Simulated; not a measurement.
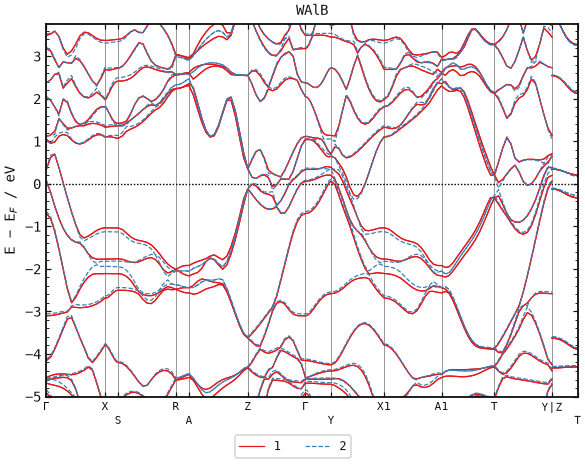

Band structures of WAlB, space group Cmcm, 6 atoms in the primitive cell (a = 7.14 Å, b = 7.14 Å, c = 3.10 Å, α = 90.00°, β = 90.00°, γ = 154.06°), by two methods on the same cell. Each is counted from its own Fermi level.

Which curve is which? The methods: PBEsol, PBEsol+SOC.

1 is PBEsol+SOC; 2 is PBEsol. PBEsol+SOC gives a metal and PBEsol gives a metal. Spin-orbit coupling splits levels that are degenerate without it.

Settings. PBEsol+SOC: built-in PAW, spin-orbit coupling, no magnetisation, 9×9×9 k mesh, 420 eV cutoff, Fermi-Dirac smearing of 0.05 eV. PBEsol: built-in PAW, no spin polarisation, no spin-orbit coupling, 9×9×9 k mesh, 420 eV cutoff, Fermi-Dirac smearing of 0.05 eV.

In reduced coordinates of the cell that was run, X is (0.263, 0.263, 0), S is (0, 0.5, 0), R is (0, 0.5, 0.5), A is (0.263, 0.263, 0.5), Z is (0, 0, 0.5), Y is (−0.5, 0.5, 0), X1 is (−0.263, 0.737, 0), A1 is (−0.263, 0.737, 0.5) and T is (−0.5, 0.5, 0.5). The PAW data sets were made with another functional. The cell comes from a database of computed structures, and whether it is the stable form of this composition wasn't checked.

Wall times with 6 atoms in the input: PBEsol band structure, 14 s on 2 threads of Arm Neoverse V2; PBEsol band structure with spin-orbit coupling, 2.3 min on 2 threads of Intel Xeon Platinum 8259CL (Skylake/Cascade Lake). This isn't a like-for-like benchmark. The hosts were shared, so the times are rough. The program was a development build.
